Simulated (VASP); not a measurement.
**A series of single points on CaGaSi**

System: CaGaSi (P-6m2, 3 atoms in the cell).
Method: Kohn-Sham DFT of a periodic cell, PBE, VASP PAW PBE potentials, recommended, no spin polarisation (VASP 6.6.1).

The 7 runs differ only in the geometry, by an even scaling of the cell at fixed fractional positions. The structure derives from a Materials Project entry.

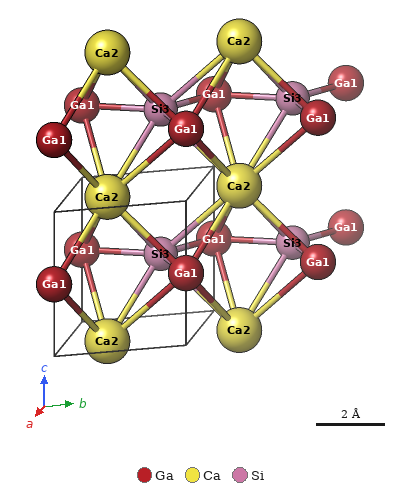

Figure 1. The structure of run 4 (ball-and-stick view of the cell of the calculation, repeated 1 × 2 × 2, seen slightly off an axis; atoms are numbered from 1 in the order of the input).

**INCAR of run 4**
```
ALGO = Normal
EDIFF = 1E-7
ENCUT = 520
GGA = PE
ISIF = 2
ISMEAR = -1
LASPH = True
LCHARG = False
LREAL = False
LWAVE = False
NBANDS = 20
NELM = 80
PREC = Accurate
SIGMA = 0.05
```

**KPOINTS of run 4**
```
k-points
0
Gamma
  8 8 6
```

**POSCAR of run 4**
```
CaGaSi
1.0
    4.1079182483      0.0000000000      0.0000000000
   -2.0539591241      3.5575615597      0.0000000000
    0.0000000000      0.0000000000      4.4084838300
Ga Ca Si
1 1 1
Direct
    0.0000000000      0.0000000000      0.5000000000
    0.6666666667      0.3333333333      0.0000000000
    0.3333333333      0.6666666667      0.5000000000
```

Command:
```bash
cat potpaw_PBE.64/Ga_d/POTCAR potpaw_PBE.64/Ca_sv/POTCAR potpaw_PBE.64/Si/POTCAR > POTCAR
mpirun -np 1 vasp_std > vasp.out
```

Run 2 has the same physical settings and fractional positions; its lattice vectors (Å) are:
```
   4.052399    0.000000    0.000000
  -2.026200    3.509481    0.000000
   0.000000    0.000000    4.348902
```

**Results, with one run withheld**

| run | volume per atom (Å³) | free energy per atom, from the lowest run given (meV) | pressure (GPa) |
| --- | --- | --- | --- |
| 1 | 20.187 | 29.17 | 5.89 |
| 2 | 20.616 | ? | ? |
| 3 | 21.046 | 6.61 | 2.59 |
| 4 | 21.475 | 1.52 | 1.19 |
| 5 | 21.905 | 0.00 | −0.07 |
| 6 | 22.334 | 1.68 | −1.20 |
| 7 | 22.764 | 6.17 | −2.16 |

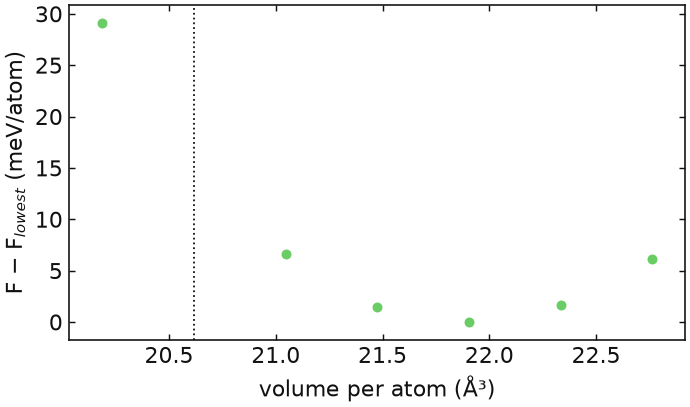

Figure 2. Free energy per atom of the runs given; the dotted line marks run 2.

Fit the runs given and predict run 2.

A cubic polynomial in V^(−2/3) (the Birch–Murnaghan form), fitted to the 6 runs given, misses them by at most 0.01 meV per atom. With x = V^(−2/3) − 0.12897 Å⁻², it reads F = 0.78553 + 1339.7 x + 5.7638e+05 x² + 1.5702e+06 x³ (meV per atom). At run 2 it gives 15.67 meV per atom, and the run itself gives 15.68. The slope of the fit gives a pressure −dF/dV of 4.18 GPa there, and the run prints 4.15 GPa. The fit has its minimum at 21.887 Å³ per atom, where V d²F/dV² gives 60.7 GPa. Cell shape and fractional positions are held, so this is the stiffness under even scaling; the relaxed bulk modulus wasn't computed.

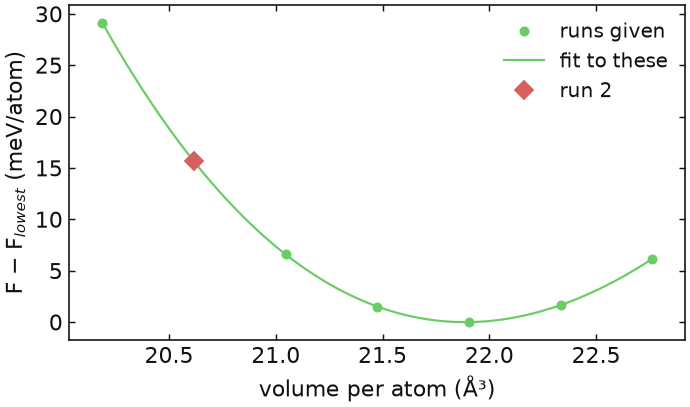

Figure 3. The fit and the withheld run.

**OSZICAR and lines of OUTCAR (run 2)**
```
N       E                     dE             d eps       ncg     rms          rms(c)
DAV:   1     0.200045934111E+03    0.20005E+03   -0.13095E+04  1604   0.171E+03
DAV:   2     0.457158273901E+01   -0.19547E+03   -0.19087E+03  1612   0.414E+02
DAV:   3    -0.109714958791E+02   -0.15543E+02   -0.15401E+02  2496   0.100E+02
DAV:   4    -0.116930420664E+02   -0.72155E+00   -0.71574E+00  2440   0.158E+01
DAV:   5    -0.117118414887E+02   -0.18799E-01   -0.18797E-01  2264   0.218E+00    0.498E+00
DAV:   6    -0.115712865621E+02    0.14055E+00   -0.34338E-01  2224   0.758E+00    0.292E+00
DAV:   7    -0.115417232851E+02    0.29563E-01   -0.97233E-02  2204   0.254E+00    0.636E-01
DAV:   8    -0.115398188093E+02    0.19045E-02   -0.13802E-02  2156   0.119E+00    0.911E-02
DAV:   9    -0.115398562981E+02   -0.37489E-04   -0.98383E-04  2524   0.324E-01    0.612E-02
DAV:  10    -0.115399012592E+02   -0.44961E-04   -0.11114E-04  2200   0.973E-02    0.156E-02
DAV:  11    -0.115398994744E+02    0.17849E-05   -0.21380E-05  2372   0.467E-02    0.498E-03
DAV:  12    -0.115398996973E+02   -0.22296E-06   -0.13562E-06  2004   0.928E-03    0.173E-03
DAV:  13    -0.115398995297E+02    0.16764E-06   -0.20886E-07  1644   0.457E-03    0.284E-04
DAV:  14    -0.115398994710E+02    0.58641E-07   -0.21521E-08  1156   0.135E-03
   1 F= -.11539899E+02 E0= -.11534452E+02  d E =-.108947E-01
[... from OUTCAR:]
  free energy    TOTEN  =       -11.53989947 eV
  energy without entropy =      -11.52900478  energy(sigma->0) =      -11.53445212
 E-fermi :   5.6236     XC(G=0): -10.0529     alpha+bet :-12.2612
  free  energy   TOTEN  =       -11.5398994710 eV
  energy  without entropy=      -11.5290047780  energy(sigma->0) =      -11.53445212
```

Wall-clock times with 3 atoms in the input: PBE equation of state (6 runs), 54 to 64 s each; PBE single point, 65 s. They ran on one MPI rank of Intel Xeon Platinum 8488C (Sapphire Rapids). This isn't a like-for-like benchmark. The hosts were shared with other jobs.
